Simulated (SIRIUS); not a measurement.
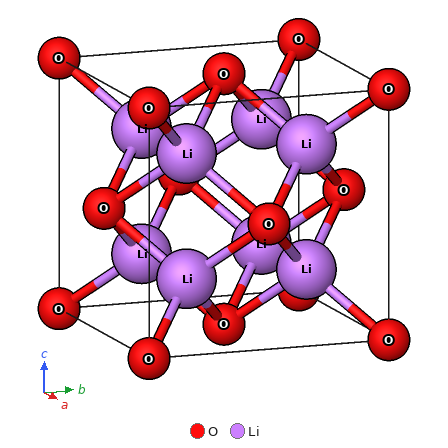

System: Li₂O, space group Fm-3m (No. 225). The picture shows the conventional cell.

The given structure:
```
O Li
1.0
     0.00000    2.32685    2.32685
     2.32685    0.00000    2.32685
     2.32685    2.32685    0.00000
O Li
1 2
Direct
  0.00000 0.00000 0.00000
  0.25000 0.25000 0.25000
  0.75000 0.75000 0.75000
```

Method: plane-wave DFT, no spin polarisation; energies at scaled volumes of the given cell, shape and fractions fixed, counted from the fit's minimum, third-order Birch-Murnaghan fit (SIRIUS 7.12.0). Level: PBEsol.

```tsv
setting	value
k mesh	10×10×10
occupations	Fermi–Dirac
smearing width	0.05 eV
potentials	dojo sr pbesol 0.4.1 standard
wave cutoff	1152 eV
density cutoff	4606 eV
```

What does the calculation give for the energy against volume? The volume takes the values 7.8949, 8.0628, 8.2308, 8.3988, 8.5668, 8.7347, 8.9027 Å³/atom.

A third-order Birch–Murnaghan fit gives V0 = 7.99 Å³/atom, B0 = 83.5 GPa and B′ = 3.9. The energy is 0.30 meV/atom at volume 7.8949 Å³/atom and 22.76 meV/atom at 8.9027 Å³/atom; the lowest computed point is at volume 8.0628 Å³/atom (0.17 meV/atom), in a single well.

| volume (Å³/atom) | energy (meV/atom) |
| --- | --- |
| 7.8949 | 0.30 |
| 8.0628 | 0.17 |
| 8.2308 | 1.81 |
| 8.3988 | 5.03 |
| 8.5668 | 9.69 |
| 8.7347 | 15.64 |
| 8.9027 | 22.76 |

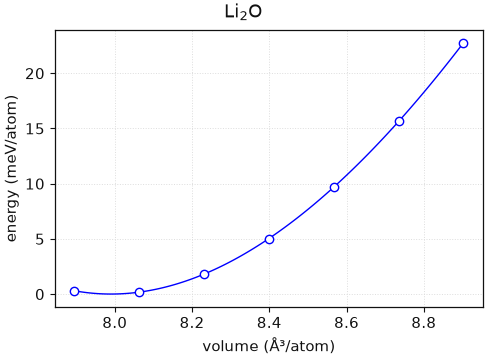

Cost: the PBEsol equation of state behind this (3 atoms in its input) took 3 min of wall time on one thread of AMD EPYC 7R43 (Zen 3). The host was shared, so the time is rough.
